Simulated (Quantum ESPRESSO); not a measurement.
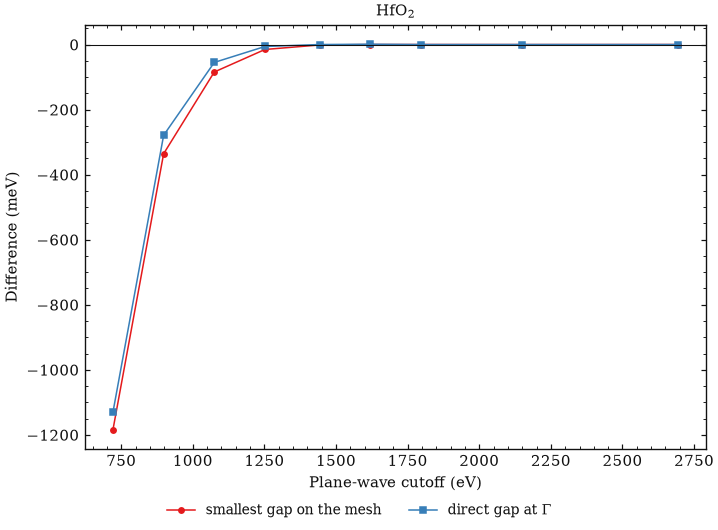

Gaps of fluorite-type HfO2, space group Fm-3m (No. 225), 3 atoms in the primitive cell (cubic a = 5.115 Å) as the plane-wave cutoff is raised, all else fixed. The plot shows differences from the last run. The cell is at −17 GPa in LDA. Method: LDA, PseudoDojo 0.4.1 SR LDA stringent, no spin polarisation, no spin-orbit coupling, 9×9×9 k mesh, Fermi-Dirac smearing of 0.1 eV (Quantum ESPRESSO 7.5).

**How well are these gaps converged with the plane-wave cutoff?**

The smallest gap on the mesh starts −1184 meV from the last run and stays within 10 meV of it from 1442 eV on. The direct gap at Γ starts −1130 meV from the last run and stays within 10 meV of it from 1252 eV on.

| plane-wave cutoff | smallest gap on the mesh (eV) | direct gap at Γ (eV) |
| --- | --- | --- |
| 721.1 eV | 2.435 | 3.117 |
| 898 eV | 3.283 | 3.968 |
| 1075 eV | 3.535 | 4.192 |
| 1252 eV | 3.604 | 4.241 |
| 1442 eV | 3.618 | 4.247 |
| 1619 eV | 3.619 | 4.248 |
| 1796 eV | 3.619 | 4.247 |
| 2150 eV | 3.619 | 4.247 |
| 2694 eV | 3.619 | 4.247 |

Spin-orbit coupling is left out, which matters for Hf. LDA, GGA and most meta-GGA functionals understate gaps. The usual form of HfO2 is monoclinic (baddeleyite).

Timing: 9 timed runs behind this (LDA single point; inputs of 3 atoms) took 22 s to 3.8 min of wall time each (median 88 s), on one thread of Arm Neoverse V1. Launch command: `OMP_NUM_THREADS=1 pw.x -in pw.in > pw.out`. The hosts were shared with other jobs.
